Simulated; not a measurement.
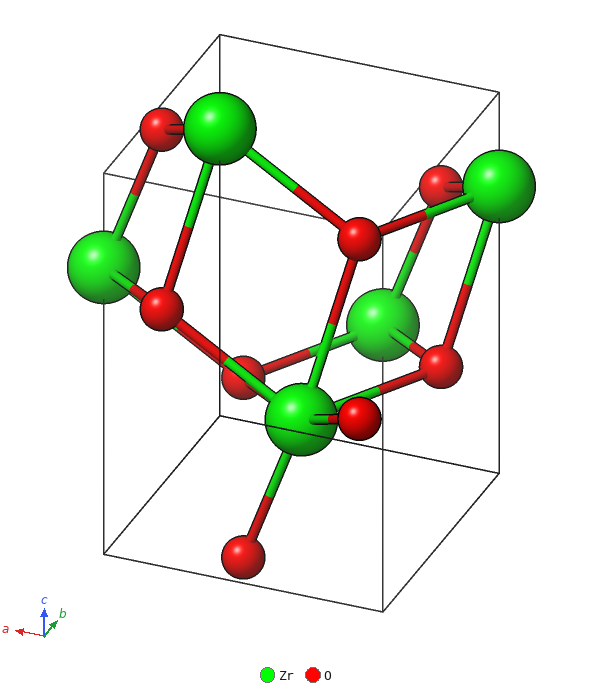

An orthographic ball-and-stick view of the structure, from a general direction. The conventional unit cell is outlined; an atom on or near a face, edge or corner is repeated at each equivalent position.

Describe the arrangement of the atoms.

The formula is ZrO2. The atoms follow space group Pmmn (No. 59); the Bravais lattice is primitive orthorhombic. The cell comprises 2 formula units: 2 Zr, 4 O. Zr bonds to eight O in a distorted cubic arrangement. Each O atom is coordinated by four Zr in a distorted tetrahedral arrangement. Some metal-metal contacts may not be counted. The bonds build a three-dimensional framework.

Provenance: a structure as deposited in the Crystallography Open Database. The cell was then strained or its atoms displaced on purpose. The program was used for an electronic-structure calculation on it.

At this level of theory the run's own cell isn't at rest (forces up to 1.8 eV/Å), so its distances can differ from those at equilibrium, the more so the softer the solid.

Run time: the r2SCAN single point behind this (6 atoms in its input) took 11 s of wall time on 2 threads of Arm Neoverse V1, with a peak memory of 0.54 GiB. The host was shared with other jobs. The program was a development build.
